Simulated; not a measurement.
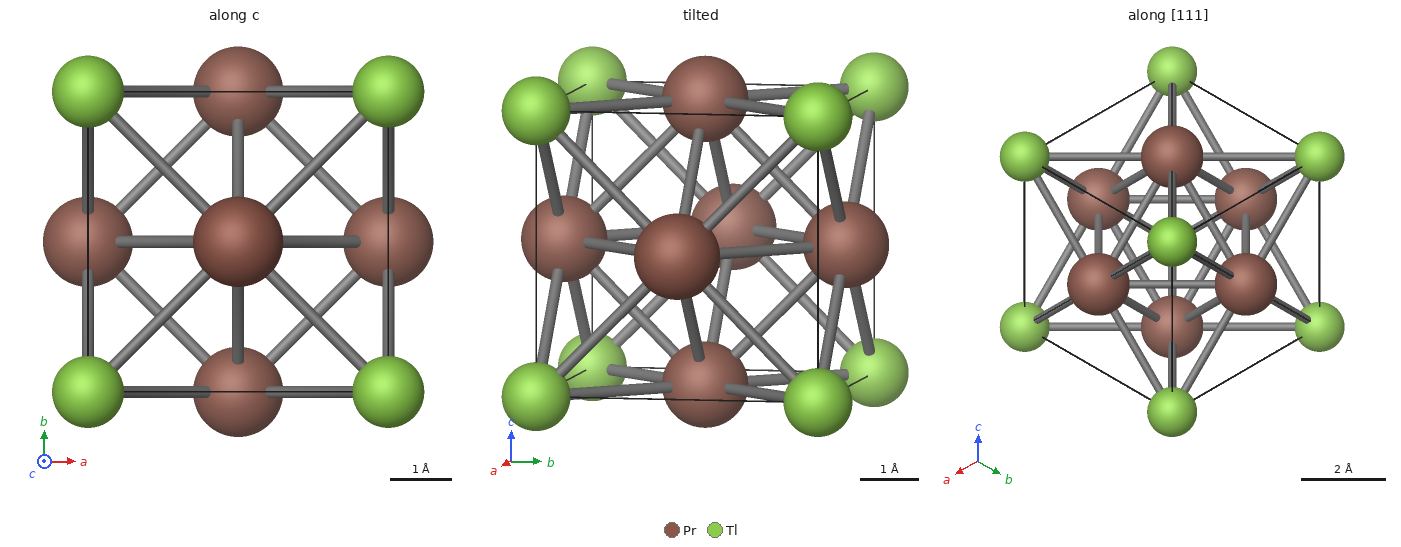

A ball-and-stick rendering, viewed along the c axis, slightly off an axis and along [111]. The lines enclose the conventional unit cell; boundary atoms appear with their images.

Lattice: a = 4.981 Å, b = 4.981 Å, c = 4.981 Å, α = 90.00°, β = 90.00°, γ = 90.00°.

Question: Which compound is drawn?

Answer: Pr3Tl. The cell holds 3 Pr, 1 Tl, counting shared atoms by their share.

Question: Which textbook structure type do you recognise?

Answer: Cu₃Au (L1₂) type.

Question: What is the topology of the bonding, in broad terms?

Answer: The bonds build a three-dimensional framework.

About the cell: it is a structure as deposited in the Crystallography Open Database, scaled to 103.4 % of the listed volume, and it is unrelaxed. The program was used for an electronic-structure calculation on it.

Timing: the run behind this (8 atoms in its input) took 13 min on 2 threads (processor not recorded). The program was a development build.
